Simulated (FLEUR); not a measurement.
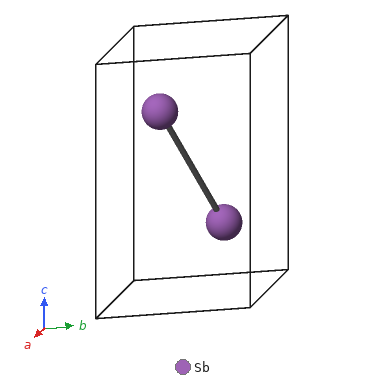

System: Sb, space group P6_3/mmc (No. 194). The picture shows the conventional cell.

The given structure:
```yaml
crystal:
  lattice:
    - [3.35453, 0.00000, 0.00000]
    - [-1.67727, 2.90511, 0.00000]
    - [0.00000, 0.00000, 5.47016]
  atoms:
    - { symbol: Sb, position: [0.66667, 0.33333, 0.75000] }
    - { symbol: Sb, position: [0.33333, 0.66667, 0.25000] }
```

Method: all-electron LAPW DFT, no spin polarisation; energies at scaled volumes of the given cell, shape and fractions fixed, counted from the fit's minimum, third-order Birch-Murnaghan fit (FLEUR MaX-R8.1 (later development tree)). Level: SCAN.

```csv
setting,value
k mesh,9×9×5
occupations,Fermi–Dirac
smearing width,0.05 eV
potentials,all electron
program settings,"basis FLAPW, kmax 4.1 1/bohr"
```

Predict the energy against volume. The volume takes the values 25.05, 25.59, 26.65, 27.72, 28.25 Å³/atom.

A third-order Birch–Murnaghan fit gives V0 = 26.43 Å³/atom, B0 = 66.1 GPa and B′ = 4.7. The energy is 16.26 meV/atom at volume 25.05 Å³/atom and 22.94 meV/atom at 28.25 Å³/atom; the lowest computed point is at volume 26.65 Å³/atom (0.42 meV/atom), and no other minimum shows among the points.

| volume (Å³/atom) | energy (meV/atom) |
| --- | --- |
| 25.05 | 16.26 |
| 25.59 | 5.82 |
| 26.65 | 0.42 |
| 27.72 | 11.90 |
| 28.25 | 22.94 |

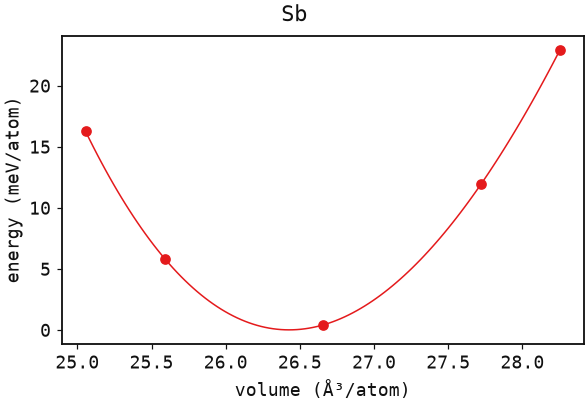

Note: the atomic fractions, and in a volume scan the shape, are frozen while scaling, which makes layered, chain and framework solids too stiff.
